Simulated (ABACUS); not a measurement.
# Energy of ZrH along an even scaling of the cell

System: ZrH (4 atoms in the cell).
Method: Kohn-Sham DFT of a periodic cell, PBE, PseudoDojo NC SR 0.4.1 PBE standard, no spin polarisation (ABACUS 3.10.1).

The 7 runs differ only in the geometry, by an even scaling of the cell at fixed fractional positions. The structure derives from an entry of the Crystallography Open Database.

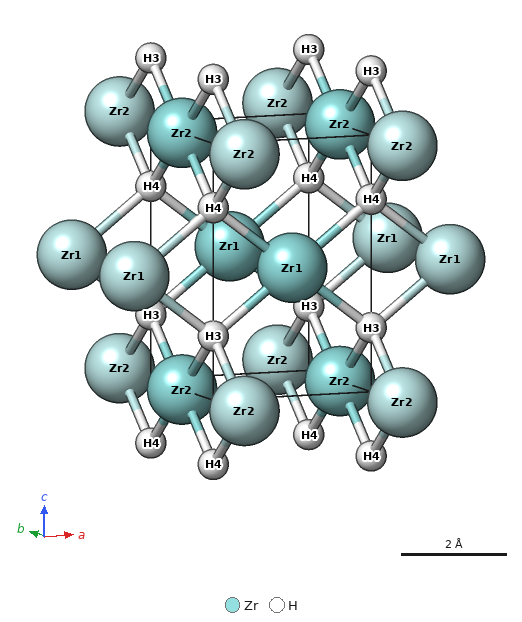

Figure 1. The structure of run 4 (ball-and-stick view of the cell of the calculation, seen slightly off an axis; neighbours outside the cell are drawn fainter; atoms are numbered from 1 in the order of the input).

**Input of run 4**
```
INPUT_PARAMETERS
suffix              ZrH
calculation         scf
basis_type          pw
pseudo_dir          ./
symmetry            1
dft_functional      pbe
ecutwfc             73
pseudo_rcut         10
nspin               1
nbands              17
ks_solver           dav
smearing_method     fd
smearing_sigma      0.00367493
scf_thr             1e-08
scf_nmax            100
mixing_type         broyden
mixing_beta         0.7
cal_force           1
cal_stress          1
kpar                4
```

**File STRU of run 4**
```
ATOMIC_SPECIES
Zr 91.2240 Zr.upf
H 1.0080 H.upf

LATTICE_CONSTANT
1.8897261246

LATTICE_VECTORS
3.2427916985 0.0000000000 0.0000000000
0.0000000000 3.2427916985 0.0000000000
0.0000000000 0.0000000000 4.9480000000

ATOMIC_POSITIONS
Direct

Zr
0.0
2
0.5000000000 0.0000000000 0.5000000000 1 1 1
0.0000000000 0.5000000000 0.0000000000 1 1 1

H
0.0
2
0.0000000000 0.0000000000 0.2500000000 1 1 1
0.0000000000 0.0000000000 0.7500000000 1 1 1
```

**File KPT of run 4**
```
K_POINTS
0
Gamma
8 8 6 0 0 0
```

Command:
```bash
OMP_NUM_THREADS=1 mpirun -np 4 abacus > log
```

Run 3 differs from it as follows:
```diff
-3.2427916985 0.0000000000 0.0000000000
-0.0000000000 3.2427916985 0.0000000000
-0.0000000000 0.0000000000 4.9480000000
+3.2210273401 0.0000000000 0.0000000000
+0.0000000000 3.2210273401 0.0000000000
+0.0000000000 0.0000000000 4.9147909457
```

**Results, with one run withheld**

| run | volume per atom (Å³) | free energy per atom, from the lowest run given (meV) | pressure (GPa) |
| --- | --- | --- | --- |
| 1 | 12.227 | 24.36 | 9.32 |
| 2 | 12.488 | 11.69 | 6.28 |
| 3 | 12.748 | ? | ? |
| 4 | 13.008 | 0.00 | 1.03 |
| 5 | 13.268 | 0.16 | −1.24 |
| 6 | 13.528 | 3.85 | −3.31 |
| 7 | 13.788 | 10.74 | −5.19 |

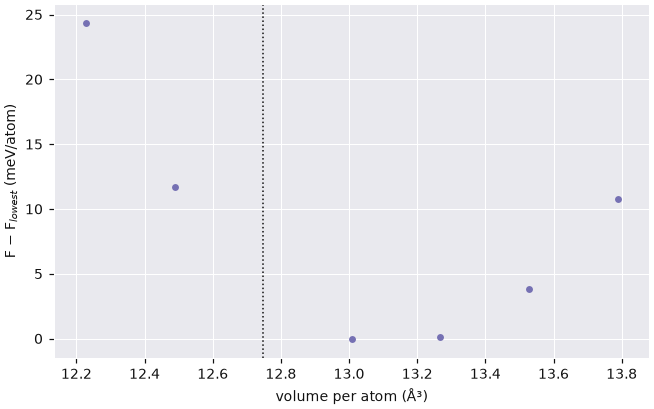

Figure 2. Free energy per atom of the runs given; the dotted line marks run 3.

Fit the runs given and predict run 3.

A cubic polynomial in V^(−2/3) (the Birch–Murnaghan form), fitted to the 6 runs given, misses them by at most 0.01 meV per atom. With x = V^(−2/3) − 0.18058 Å⁻², it reads F = −0.13298 + 571.74 x + 3.2836e+05 x² − 3.1669e+05 x³ (meV per atom). At run 3 it gives 3.72 meV per atom, and the run itself gives 3.71. The slope of the fit gives a pressure −dF/dV of 3.56 GPa there, and the run prints 3.53 GPa. The fit has its minimum at 13.126 Å³ per atom, where V d²F/dV² gives 115 GPa. Cell shape and fractional positions are held, so this is the stiffness under even scaling; the relaxed bulk modulus wasn't computed.

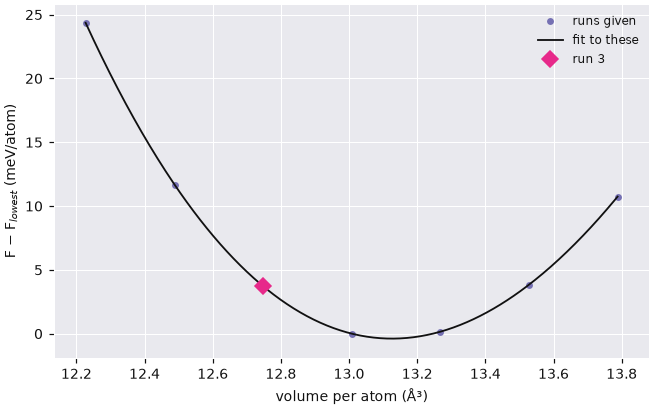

Figure 3. The fit and the withheld run.

**Some lines of the output (run 3)**
```
[...]
                          Volume (Bohr^3) = 344.105
                             Volume (A^3) = 50.991
 E_Fermi        0.9955777475         13.5455301675
 E_Fermi        0.9661230229         13.1447780799
 E_Fermi        0.9702168494         13.2004774470
 E_Fermi        0.9706917937         13.2069393956
 E_Fermi        0.9704891751         13.2041826285
 E_Fermi        0.9704741414         13.2039780851
 E_KS(sigma->0) -204.9419445918      -2788.3782056493
 E_Fermi        0.9704930043         13.2042347280
 final etot is -2788.3864573 eV
 EFERMI = 13.204234728 eV
 TOTAL-PRESSURE: 35.270040 KBAR
 !FINAL_ETOT_IS -2788.3864573425594244 eV
```

Cost: 7 timed runs behind this (PBE equation of state; inputs of 4 atoms) took 7 to 7.8 s of wall time each (median 7.5 s), on 4 MPI ranks of AMD EPYC 9R45 (Zen 5). The hosts were shared, so the times are rough.
